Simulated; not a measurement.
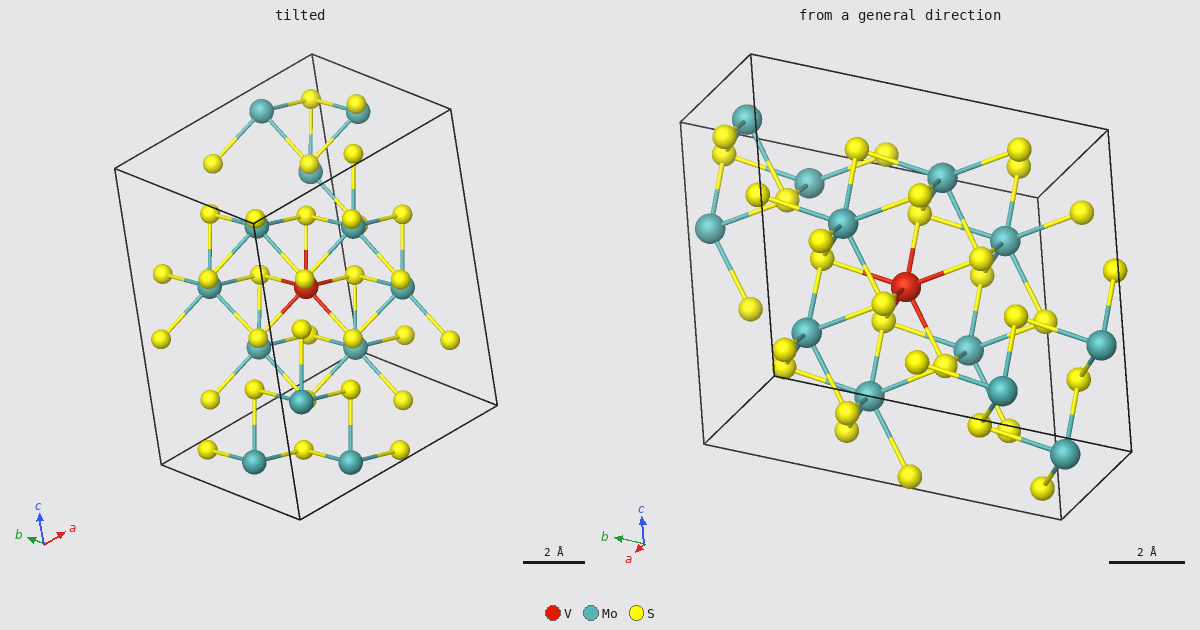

View slightly off an axis and from a general direction, drawn as a ball-and-stick model. The supercell is outlined; an atom on or near a face, edge or corner is repeated at each equivalent position. The host is MoS$_{2}$, in a cell of 39 sites, and the cell is neutral.

### Describe the defect.

Vanadium on a molybdenum site (a substitutional impurity). It is bonded to six S in a trigonal prismatic arrangement at about 2.4 Å. Some metal-metal contacts may not be counted.

Level of theory: DFT PBE, scalar-relativistic, plane waves, PAW. Settings were plane waves up to 420 eV, a 2×2×2 grid in reciprocal space, Gaussian smearing of 0.01 eV, collinear spins.

### Does the calculation give a net moment?

Yes, a net moment of 1.0 μB per cell in this solution.

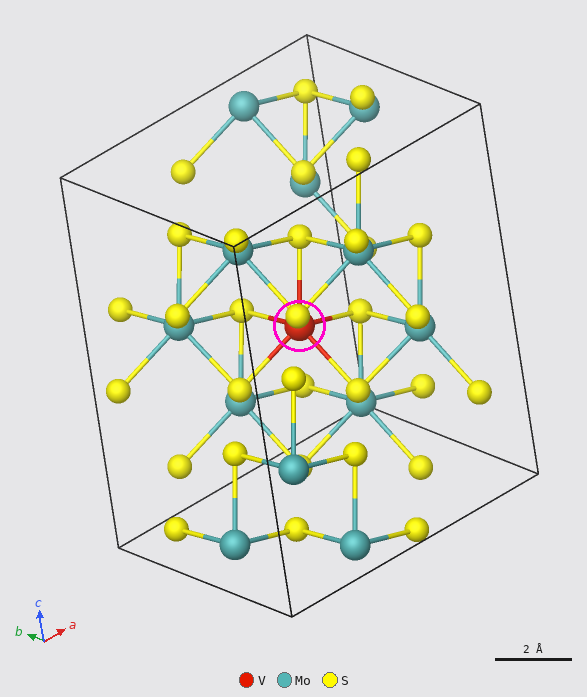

The same cell with a ring at the defect's site.

The atoms were relaxed in the host's cell with DFT PBE, scalar-relativistic, plane waves, PAW.

Run time: the PBE relaxation behind this (39 atoms in its input) took 3.6 min of wall time on 4 threads of Intel Xeon Platinum 8488C (Sapphire Rapids), with a peak memory of 3.9 GiB. The machine was shared, and the program was a development build.
